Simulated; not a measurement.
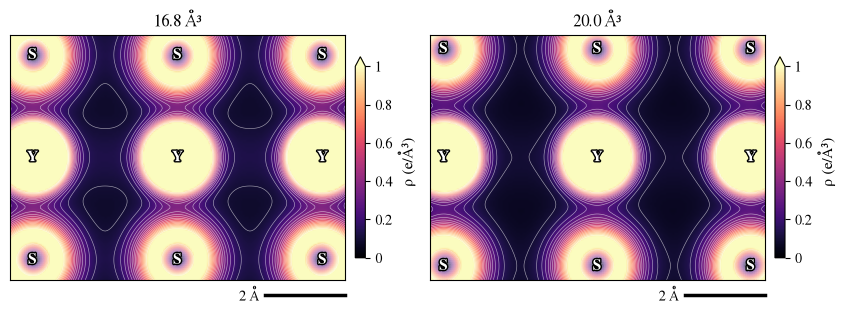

YS. The valence pseudo-density of cells scaled evenly to different volumes (given per atom above each panel), on the (11̄0) plane of each (indices in the axes of the cell below), at one length scale and on one colour scale.

These are results of an electronic-structure code, Kohn-Sham DFT of a periodic cell, PBEsol, built-in PAW, not measurements.

The density is the valence pseudo-density of a PAW calculation; it isn't the true density close to the nuclei.

The largest cell:

```
Y S
1.0
     0.00000    2.71387    2.71387
     2.71387    0.00000    2.71387
     2.71387    2.71387    0.00000
Y S
1 1
Cartesian
  2.7139 2.7139 2.7139
  0.0000 0.0000 0.0000
```

| volume (Å³/atom) | Y–S contact in the plane (Å) | ρ at its midpoint (e/Å³) | pressure (GPa) | 
| --- | --- | --- | --- |
| 16.80 | 2.561 | 0.370 | 30.0 | 
| 17.66 | 2.604 | ? | ? | 
| 19.99 | 2.714 | 0.281 | 2.0 | 

### Estimate the missing row, and compare with the calculation.

Over the known rows ln ρ falls by 1.80 per Å of Y–S distance (the line through the two), which gives 0.342 e/Å³ at 2.604 Å; the calculation gives 0.342 e/Å³. For the pressure, a straight line in volume between the neighbouring rows gives 22.5 GPa; the calculation gives 20.0, lower because pressure rises ever faster on compression.

Cost: 3 timed runs behind this (PBEsol cell relaxation; inputs of 2 atoms) needed 3.2 to 3.9 s of wall time each, on 2 threads of Arm Neoverse V2. Launch command: `dft run input.yaml --threads 2 --pin off --max-ram 5632MiB --backend cpu --events-out ev --progress --plain --runs-dir out`. The hosts were shared, so the times are rough. The program was a development build.
